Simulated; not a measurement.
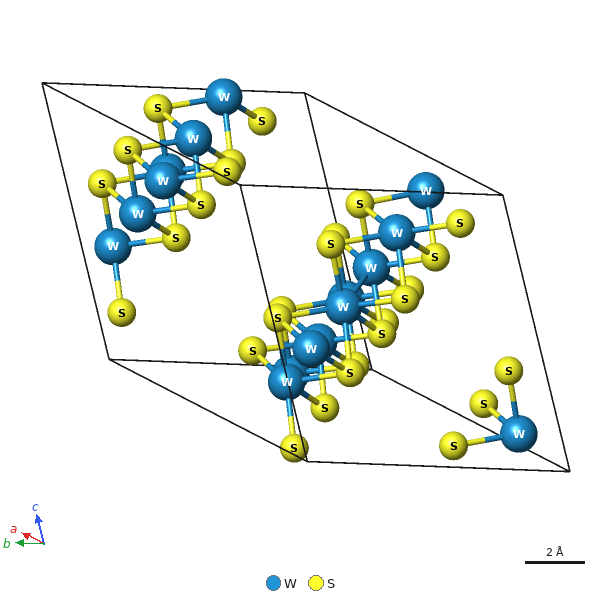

Drawn in the ball-and-stick manner and seen from a general direction. Atoms at the boundary of the supercell (the box) are drawn once for each face, edge or corner they touch. The host is WS2, in a cell of 39 sites, and the cell carries a charge of -1.

### Where does the cell differ from the host, and how?

A sulfur vacancy. Around the empty site lie three W at about 2.4 to 2.5 Å.

Method: DFT PBE, scalar-relativistic, plane waves, PAW; plane-wave cutoff 420 eV, a 2×2×2 sampling of the Brillouin zone, Gaussian smearing of 0.01 eV, collinear spins.

### Is there a net spin in the supercell?

Yes, a net moment of 1.0 μB per cell in this solution.

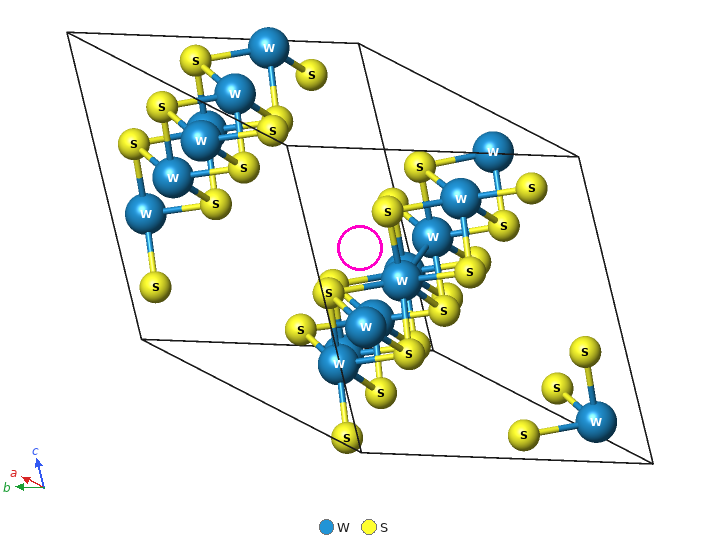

The same cell with a ring at the defect's site.

The atoms were relaxed in the host's cell with DFT PBE, scalar-relativistic, plane waves, PAW.

Time and hardware: a run of the PBE relaxation behind this (38 atoms in its input) took 78 s of wall time on 4 threads of Intel Xeon 6975P-C (Granite Rapids), with a peak memory of 3.7 GiB. The machine was shared, and the program was a development build.
